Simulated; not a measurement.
The calculation's input:

```
crystal:
  lattice:
    - [-1.8643, 1.8643, 1.81]
    - [1.8643, -1.8643, 1.81]
    - [1.8643, 1.8643, -1.81]
  atoms:
    - { symbol: Zr, position: [0.0, 0.0, 0.0] }
kpoints:
  mp_grid: { grid: [14, 14, 14] }
scf:
  occupations: { method: fermi_dirac, width: 0.08 }
hamiltonian:
  xc: pbe
  pseudopotentials: { kind: paw }
output:
  forces: true
  stress: true
  eigenvalues: true
  efg: { contact_densities: true }
  write_density: true
  write_potential: true
  elf: true
  volumetric_format: npy
```

Command:

```sh
dft run input.yaml --threads 1 --pin off --max-ram 3072MiB --backend cpu --events-out ev --progress --plain --runs-dir out
```

Below, planes, directions and counts refer to the conventional cell (a = 3.73 Å, b = 3.73 Å, c = 3.62 Å, α = 90.00°, β = 90.00°, γ = 90.00°).

Space group I4/mmm; changed on purpose from its base cell (equal xx and yy strain of +3 %, PAW files); computed pressure about −7 GPa in this cell.

Theory: DFT, PBE, PAW with the program's default frozen-core files, scalar-relativistic.

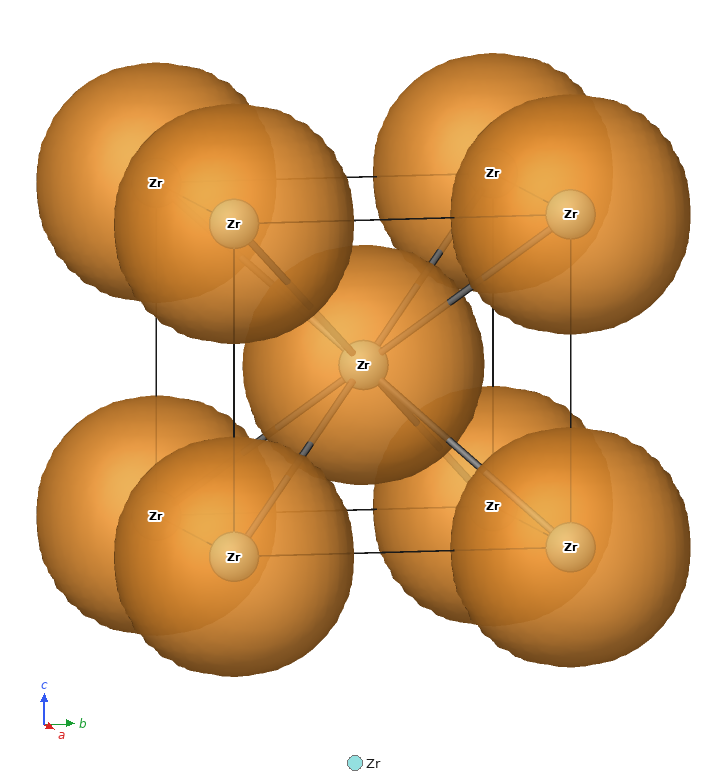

Zr. Isosurface of the valence electron density at 0.2 e/Å³ (orange), seen slightly off an axis. Sticks mark near contacts.

In a PAW calculation such maps are meaningful between the atoms, not at the nuclei.

Question: How is the density connected at this value?

Answer: At this value the density breaks into separate islands; it holds about 80 % of the electrons treated as valence (semicore included). It bridges none of the near contacts. It is pinched off along the shortest Zr–Zr (3.20 Å) contacts. On the grid the lowest density along these lines, outside the cores, is 0.16 e/Å³ (Zr–Zr, 3.20 Å).

Timing: the run behind this took 4.4 s on one thread of AMD EPYC 7B13 (Zen 3), with a peak memory of 0.43 GiB. The host was shared with other jobs. The program was a development build.
